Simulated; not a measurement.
# Run report: LiFeAs, single-point calculation (part 1 of 2)

LiFeAs (P4/nmm, 12 atoms in the cell), computed with DFT r2SCAN, scalar-relativistic, plane waves, PAW, spin-polarised.

The structure derives from an entry of the Crystallography Open Database. Figures and captions count atoms from 1; the log counts them from 0 in places.

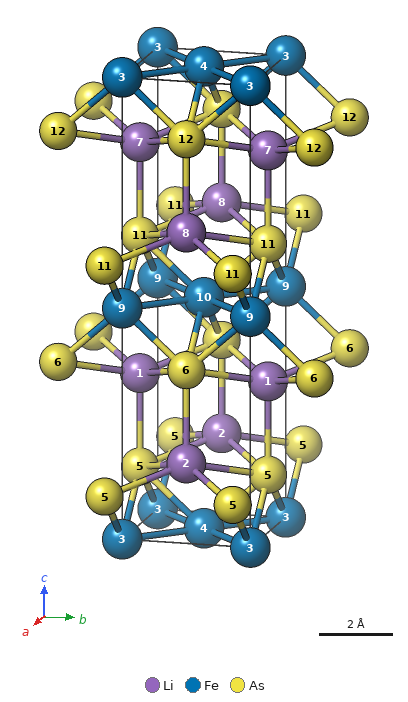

**Figure 1.** The input geometry (ball-and-stick view of the cell of the calculation, seen slightly off an axis; bonded neighbours outside the cell are drawn too; atoms are numbered from 1 in the order of the input). Near neighbours in the crystal (not all of them lie inside the picture): Li has 5 As at 2.66 to 2.68 Å; Fe has 4 As at 2.47 Å and 4 Fe at 2.61 Å; As has 4 Fe at 2.47 Å and 5 Li at 2.66 to 2.68 Å.

## Key numbers

```json
{"quantity": "outcome", "value": "converged"}
{"quantity": "space group (tolerance 0.01 Å)", "value": "P4/nmm (129)"}
{"quantity": "electrons treated", "value": "136"}
{"quantity": "free energy", "value": "−38227.8574 eV"}
{"quantity": "Fermi energy", "value": "10.413 eV"}
{"quantity": "gap on the k-point mesh", "value": "none (metallic)"}
{"quantity": "net moment of the cell", "value": "10.67 μB"}
{"quantity": "integrated absolute moment", "value": "12.11 μB"}
{"quantity": "pressure", "value": "−0.10 GPa"}
{"quantity": "largest force (length of the vector)", "value": "0.001 eV/Å"}
{"quantity": "hardware", "value": "2 threads of Arm Neoverse V2, 24 GiB of memory available, shared host"}
{"quantity": "wall time", "value": "2.6 min (CPU time 5.2 min)"}
{"quantity": "peak memory", "value": "1.6 GiB"}
```

## Remarks

Warnings of the run: no lower state was ruled out.

## Input file
```yaml
crystal:
  lattice:
    - [3.6849027398, 0.0, 0.0]
    - [0.0, 3.6849027398, 0.0]
    - [0.0, 0.0, 13.1767918528]
  atoms:
    - { symbol: Li, position: [0.5, 0.0, 0.3270619239] }
    - { symbol: Li, position: [0.0, 0.5, 0.1729380761] }
    - { symbol: Fe, position: [0.0, 0.0, 0.0], spin: 2.5 }
    - { symbol: Fe, position: [0.5, 0.5, 0.0], spin: 2.5 }
    - { symbol: As, position: [0.5, 0.0, 0.1249574828] }
    - { symbol: As, position: [0.0, 0.5, 0.3750425172] }
    - { symbol: Li, position: [0.5, 0.0, 0.8270619239] }
    - { symbol: Li, position: [0.0, 0.5, 0.6729380761] }
    - { symbol: Fe, position: [0.0, 0.0, 0.5], spin: 2.5 }
    - { symbol: Fe, position: [0.5, 0.5, 0.5], spin: 2.5 }
    - { symbol: As, position: [0.5, 0.0, 0.6249574828] }
    - { symbol: As, position: [0.0, 0.5, 0.8750425172] }
basis:
  ecutwfc: 500
  ecutrho_ratio: 4
kpoints:
  mp_grid: { grid: [8, 8, 4] }
hamiltonian:
  xc: r2scan
scf:
  occupations: { method: gaussian, width: 0.05 }
  lower_state_search: "off"
output:
  forces: true
  stress: true
  eigenvalues: true
  populations: true
magnetization:
  spin_polarized: true
```

Command:
```bash
dft run input.yaml --threads 2 --pin off --max-ram 5120MiB --backend cpu --events-out ev --progress --plain --runs-dir out
```

## What the program printed
```
Engine: dft, aarch64-unknown-linux-gnu
Pseudopotentials: kind: paw
Pseudopotential: Li, paw, valence charge 3, recommended cutoff 500 eV (meta_gga), Li.paw
Pseudopotential: Fe, paw, valence charge 16, recommended cutoff 500 eV (meta_gga), Fe.paw
Pseudopotential: As, paw, valence charge 15, recommended cutoff 500 eV (meta_gga), As.paw
Functional definition: r2SCAN
  parameter k0 = 0.174
  parameter k1 = 0.065
  parameter a1 = 4.9479
  exchange = r2scan_x(k0 = k0, k1 = k1, a1 = a1)
  correlation = r2scan_c
Crystal: 12 atoms, lattice volume = 178.921 Å³
Basis set: ecut = 500 eV, 4553 PW (Γ), exchange–correlation on 108×108×400 points (64 copies of the dense FFT grid, shifted against one another)
Bands: 88, of which v1, the nominal top of the filled ones, is band 68 counted from 1 (67 counted from 0)
Symmetry: 32 space group operations
Space group: P4/nmm (ITA 129), of the structure as read, at distance tolerance 5.6e-5 Å
Magnetic group: BNS 129.411 (UNI 1071), of the structure as read, at distance tolerance 5.6e-5 Å
k-points: 45 of 256
Non-local potential: Li, projectors of the file, l = 0: 3, l = 1: 2, l = 2: 1
Non-local potential: Fe, projectors of the file, l = 0: 3, l = 1: 2, l = 2: 3, l = 3: 1
Non-local potential: As, projectors of the file, l = 0: 2, l = 1: 2, l = 2: 3, l = 3: 1
PAW form: soft (Blöchl's): semilocal exchange-correlation on the pseudo side does not see the compensation charge
PAW frozen core: Fe, regenerated for the run's functional (the file was generated under x = pbe(κ = 0.804, μ = 0.2195149727645171), c = pbe(β = 0.06672455060314922))
PAW frozen core: As, regenerated for the run's functional (the file was generated under x = pbe(κ = 0.804, μ = 0.2195149727645171), c = pbe(β = 0.06672455060314922))
PAW one-centre angular grid: Li, 302 points (default); XC on 327 of its mesh's 2665 points in the sphere
PAW one-centre angular grid: Fe, 590 points (default); XC on 160 Gauss nodes
PAW one-centre angular grid: As, 590 points (default); XC on 160 Gauss nodes
Initial density: superposition of atomic densities (chi_scale 0.1, normalization cell, long waves kept (reshape's long-wave potential 0.09 eV rms))
Starting moments: Σ|m| = 10 μB on 4 of 12 sites
Initial wavefunctions: pseudopotential atomic-orbital guess
Functional: x = r2scan, c = r2scan; τ floored in thin density (d = 2e-4 eV/Å³)
SCF iter   1: F=-38090.036593 eV  HF=-38236.152064 eV  |F-HF|=1.46e2  |Δ(HF+E_count)|=         —  Δρ=1.75e-1 (↑6.19e-2 ↓1.75e-1)  dr2=1.56e2  dr2_τ=5.91e-1  dr2_m=6.36e0  M=3.750 μB ∫|m|=5.698 μB  β_m=0.30  ethr=3.10e-3  ⟨swp⟩=6.0  Hψ=27248  notcnv=0  defer=77
preconditioner: auto → Kerker (q_TF=auto, 2.606 Å⁻¹)  [metal: Δε(μ)=0.010 eV  Ē_g=8.738 eV  σ=0.050 eV  W_gap=0.12  n_scr=66 (ndim 8)  ℏωp=20.8 eV  f_vac=0.000  D(μ)=14.26/eV (n_scr^D=154)]
spin=Collinear: Kerker preconditioning applied to the charge; magnetization (m = ρ↑ − ρ↓) channel mixes plain (no charge-response kernel on spin).
SCF iter   2: F=-38218.556573 eV  HF=-38227.962851 eV  |F-HF|=9.41e0  |Δ(HF+E_count)|=    8.19e0  Δρ=7.24e-2 (↑3.84e-2 ↓7.24e-2)  dr2=1.18e1  dr2_τ=1.78e-1  dr2_m=8.41e-1  M=9.283 μB ∫|m|=9.879 μB  β_m=1.00  ethr=3.10e-3  ⟨swp⟩=3.5  Hψ=17936  notcnv=0  defer=969  κ⁻¹=1.0e0(r=1)
SCF iter   3: F=-38225.548437 eV  HF=-38226.438095 eV  |F-HF|=8.90e-1  |Δ(HF+E_count)|=    1.52e0  Δρ=2.06e-2 (↑1.35e-2 ↓2.06e-2)  dr2=3.42e0  dr2_τ=4.25e-2  dr2_m=5.85e-2  M=9.118 μB ∫|m|=10.143 μB  β_m=1.00  ethr=3.10e-3  ⟨swp⟩=2.9  Hψ=17096  notcnv=0  defer=897  κ⁻¹=2.3e-3(r=2)
SCF iter   4: F=-38224.806264 eV  HF=-38227.175513 eV  |F-HF|=2.37e0  |Δ(HF+E_count)|=   7.37e-1  Δρ=2.03e-2 (↑2.03e-2 ↓1.04e-2)  dr2=2.96e0  dr2_τ=4.50e-3  dr2_m=5.02e-2  M=9.192 μB ∫|m|=10.390 μB  β_m=1.20  ethr=2.52e-3  ⟨swp⟩=2.9  Hψ=15620  notcnv=0  defer=925
Mixer restart at iter 4: flushing history
spin-set hold released at iteration 4 (site moments contracting): the magnetisation degrees of freedom join the quasi-Newton model from the next iteration; the mixer history was flushed
SCF iter   5: F=-38227.561481 eV  HF=-38227.105949 eV  |F-HF|=4.56e-1  |Δ(HF+E_count)|=   6.96e-2  Δρ=1.26e-2 (↑4.79e-3 ↓1.26e-2)  dr2=4.75e-1  dr2_τ=2.03e-3  dr2_m=5.60e-2  M=9.673 μB ∫|m|=10.945 μB  β_m=1.20  ethr=2.18e-3  ⟨swp⟩=2.3  Hψ=10077  notcnv=0  defer=925  κ⁻¹=1.0e0(r=1)
SCF iter   6: F=-38227.644215 eV  HF=-38227.255378 eV  |F-HF|=3.89e-1  |Δ(HF+E_count)|=   1.49e-1  Δρ=5.72e-3 (↑3.53e-3 ↓5.72e-3)  dr2=3.04e-1  dr2_τ=8.12e-4  dr2_m=6.16e-3  M=9.750 μB ∫|m|=11.114 μB  β_m=1.20  ethr=3.49e-4  ⟨swp⟩=2.1  Hψ=9975  notcnv=0  defer=903  κ⁻¹=1.2e-2(r=2)
SCF iter   7: F=-38227.764469 eV  HF=-38227.744235 eV  |F-HF|=2.02e-2  |Δ(HF+E_count)|=   4.89e-1  Δρ=2.25e-3 (↑2.25e-3 ↓2.18e-3)  dr2=1.20e-1  dr2_τ=2.80e-4  dr2_m=6.29e-4  M=9.943 μB ∫|m|=11.477 μB  β_m=1.20  ethr=2.24e-4  ⟨swp⟩=2.0  Hψ=12347  notcnv=0  defer=903  κ⁻¹=4.0e-3(r=3)
SCF iter   8: F=-38227.849217 eV  HF=-38227.818339 eV  |F-HF|=3.09e-2  |Δ(HF+E_count)|=   7.41e-2  Δρ=2.64e-3 (↑2.64e-3 ↓1.44e-3)  dr2=1.52e-2  dr2_τ=8.02e-5  dr2_m=3.03e-3  M=10.422 μB ∫|m|=11.958 μB  β_m=1.20  ethr=8.82e-5  ⟨swp⟩=2.3  Hψ=14497  notcnv=0  defer=903  κ⁻¹=6.6e-4(r=4)
SCF iter   9: F=-38227.851293 eV  HF=-38227.842481 eV  |F-HF|=8.81e-3  |Δ(HF+E_count)|=   2.41e-2  Δρ=1.50e-3 (↑1.50e-3 ↓1.45e-3)  dr2=1.25e-2  dr2_τ=8.61e-5  dr2_m=3.05e-5  M=10.474 μB ∫|m|=11.962 μB  β_m=1.20  ethr=1.12e-5  ⟨swp⟩=2.1  Hψ=11804  notcnv=0  defer=891  κ⁻¹=3.2e-4(r=5)
SCF iter  10: F=-38227.855253 eV  HF=-38227.851946 eV  |F-HF|=3.31e-3  |Δ(HF+E_count)|=   9.47e-3  Δρ=1.01e-3 (↑6.19e-4 ↓1.01e-3)  dr2=2.71e-3  dr2_τ=3.73e-5  dr2_m=6.88e-4  M=10.595 μB ∫|m|=12.012 μB  β_m=1.20  ethr=9.19e-6  ⟨swp⟩=2.0  Hψ=14405  notcnv=0  defer=891  κ⁻¹=8.6e-5(r=6)
SCF iter  11: F=-38227.856985 eV  HF=-38227.855690 eV  |F-HF|=1.29e-3  |Δ(HF+E_count)|=   3.74e-3  Δρ=4.07e-4 (↑3.52e-4 ↓4.07e-4)  dr2=4.43e-4  dr2_τ=4.98e-6  dr2_m=1.19e-5  M=10.642 μB ∫|m|=12.080 μB  β_m=1.20  ethr=1.99e-6  ⟨swp⟩=2.0  Hψ=14265  notcnv=0  defer=889  κ⁻¹=3.1e-5(r=7)
SCF iter  12: F=-38227.857149 eV  HF=-38227.856296 eV  |F-HF|=8.53e-4  |Δ(HF+E_count)|=   6.06e-4  Δρ=3.41e-4 (↑2.71e-4 ↓3.41e-4)  dr2=3.22e-4  dr2_τ=3.17e-6  dr2_m=6.66e-6  M=10.647 μB ∫|m|=12.088 μB  β_m=1.20  ethr=3.26e-7  ⟨swp⟩=2.0  Hψ=10080  notcnv=0  defer=889  κ⁻¹=9.9e-6(r=8)
SCF iter  13: F=-38227.857210 eV  HF=-38227.857234 eV  |F-HF|=2.41e-5  |Δ(HF+E_count)|=   9.37e-4  Δρ=2.29e-4 (↑1.42e-4 ↓2.29e-4)  dr2=2.41e-4  dr2_τ=6.65e-7  dr2_m=5.03e-6  M=10.661 μB ∫|m|=12.098 μB  β_m=1.20  ethr=2.37e-7  ⟨swp⟩=2.0  Hψ=14126  notcnv=0  defer=889  κ⁻¹=5.2e-5(r=8)
SCF iter  14: F=-38227.857257 eV  HF=-38227.857323 eV  |F-HF|=6.60e-5  |Δ(HF+E_count)|=   8.91e-5  Δρ=1.52e-4 (↑6.13e-5 ↓1.52e-4)  dr2=9.91e-5  dr2_τ=2.52e-7  dr2_m=6.39e-6  M=10.663 μB ∫|m|=12.100 μB  β_m=1.20  ethr=1.77e-7  ⟨swp⟩=1.9  Hψ=10389  notcnv=0  defer=889  κ⁻¹=3.1e-5(r=8)
SCF iter  15: F=-38227.857371 eV  HF=-38227.857357 eV  |F-HF|=1.35e-5  |Δ(HF+E_count)|=   3.45e-5  Δρ=6.72e-5 (↑3.49e-5 ↓6.72e-5)  dr2=1.17e-5  dr2_τ=8.34e-8  dr2_m=1.68e-6  M=10.664 μB ∫|m|=12.100 μB  β_m=1.20  ethr=7.29e-8  ⟨swp⟩=2.0  Hψ=9500  notcnv=0  defer=889  κ⁻¹=1.1e-5(r=8)
SCF iter  16: F=-38227.857375 eV  HF=-38227.857372 eV  |F-HF|=2.88e-6  |Δ(HF+E_count)|=   1.48e-5  Δρ=2.91e-5 (↑2.91e-5 ↓2.20e-5)  dr2=4.32e-6  dr2_τ=1.47e-8  dr2_m=1.01e-7  M=10.665 μB ∫|m|=12.102 μB  β_m=1.20  ethr=8.59e-9  ⟨swp⟩=2.0  Hψ=12495  notcnv=0  defer=889  κ⁻¹=7.0e-5(r=8)
SCF iter  17: F=-38227.857376 eV  HF=-38227.857376 eV  |F-HF|=4.21e-8  |Δ(HF+E_count)|=   4.25e-6  Δρ=9.76e-6 (↑9.76e-6 ↓9.51e-6)  dr2=7.44e-7  dr2_τ=4.36e-9  dr2_m=3.19e-8  M=10.666 μB ∫|m|=12.102 μB  β_m=1.20  ethr=3.18e-9  ⟨swp⟩=2.0  Hψ=13180  notcnv=0  defer=889  κ⁻¹=3.4e-5(r=8)
SCF iter  18: F=-38227.857376 eV  HF=-38227.857376 eV  |F-HF|=4.21e-7  |Δ(HF+E_count)|=   3.41e-7  Δρ=5.25e-6 (↑4.51e-6 ↓5.25e-6)  dr2=7.46e-8  dr2_τ=9.23e-10  dr2_m=1.25e-9  M=10.667 μB ∫|m|=12.103 μB  β_m=1.20  ethr=7.35e-11  ⟨swp⟩=9.5  Hψ=38692  notcnv=0  κ⁻¹=1.0e-5(r=8)
SCF iter  19: F=-38227.857376 eV  HF=-38227.857376 eV  |F-HF|=2.01e-7  |Δ(HF+E_count)|=   2.71e-7  Δρ=4.13e-6 (↑3.42e-6 ↓4.13e-6)  dr2=4.65e-8  dr2_τ=4.87e-10  dr2_m=8.53e-10  M=10.667 μB ∫|m|=12.103 μB  β_m=1.20  ethr=5.48e-11  ⟨swp⟩=3.7  Hψ=22507  notcnv=0  κ⁻¹=2.7e-5(r=8)
SCF iter  20: F=-38227.857376 eV  HF=-38227.857376 eV  |F-HF|=1.74e-8  |Δ(HF+E_count)|=   2.31e-7  Δρ=1.52e-6 (↑1.41e-6 ↓1.52e-6)  dr2=6.08e-9  dr2_τ=8.11e-11  dr2_m=3.94e-10  M=10.667 μB ∫|m|=12.103 μB  ethr=3.42e-11  ⟨swp⟩=5.0  Hψ=30299  notcnv=0
SCF 1 converged in 20 iterations: F = -38227.857376 eV  dr2 = 6.08e-9
  greatest PAW one-centre occupation: 1.005 electrons in one spin orbital (limit 2), on the Fe atom at site 9 (counted from 0), in its partial waves of l = 1
```

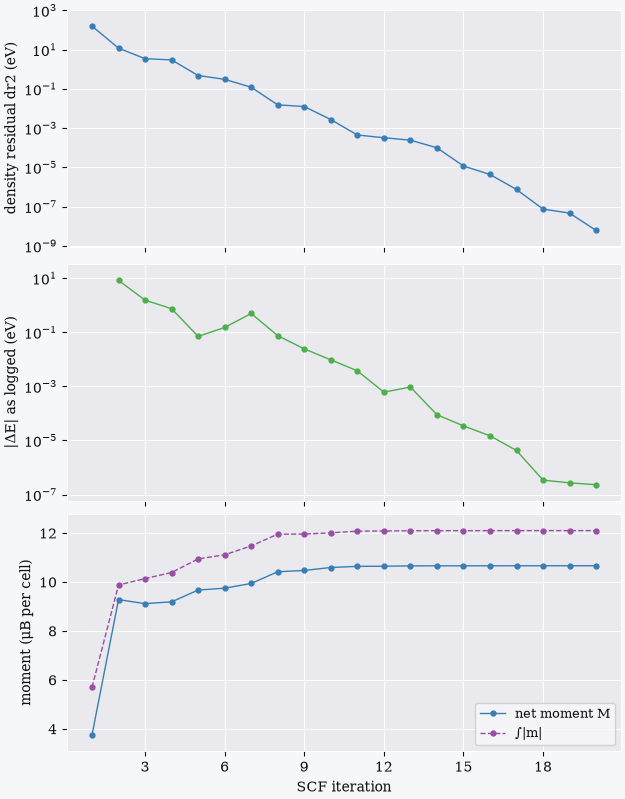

**Figure 2.** Convergence of the self-consistent field: density residual dr2, size of the energy change and magnetic moment against the SCF iteration. The residual falls at every step. The net moment goes from 3.8 to 10.7 μB per cell.
